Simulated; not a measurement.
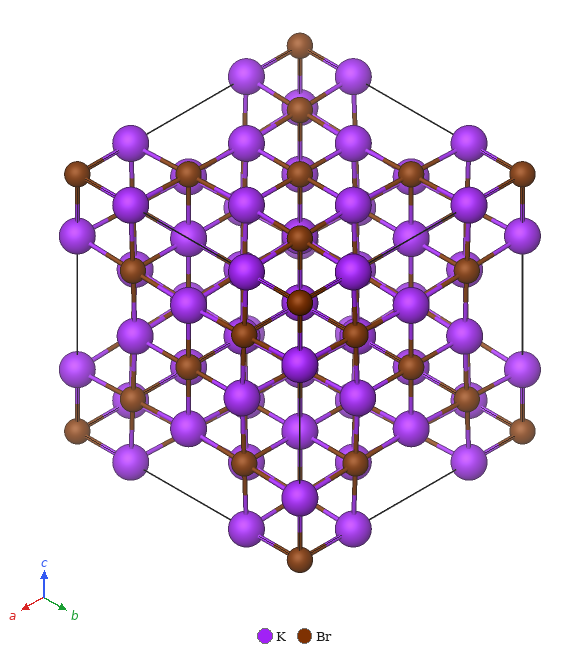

View along [111], drawn as a ball-and-stick model. The parallelepiped is the conventional unit cell.

Lattice parameters: a = 12.74 Å, b = 12.74 Å, c = 12.74 Å, α = 90.00°, β = 90.00°, γ = 90.00°.

The composition is K$_{8}$Br$_{7}$.

### What kind of lattice is this?

Face-centred cubic.

### What does the coordination shell of Br look like?

Each Br has six K in an octahedral arrangement at about 3.1 to 3.2 Å.

### Describe the bonded network.

The bonds build a three-dimensional framework.

The initial geometry was a structure listed in the Materials Project, repeated into a supercell with a point defect put in. Later steps of the study changed the cell or its atoms. The atoms were relaxed in a fixed cell with DFT LDA, scalar-relativistic, plane waves, PAW.

Cost: the LDA relaxation behind this (15 atoms in its input) took 4.8 s (wall time) on 4 threads of Intel Xeon 6975P-C (Granite Rapids), with a peak memory of 0.87 GiB. The host was shared, so the time is rough. The program was a development build.
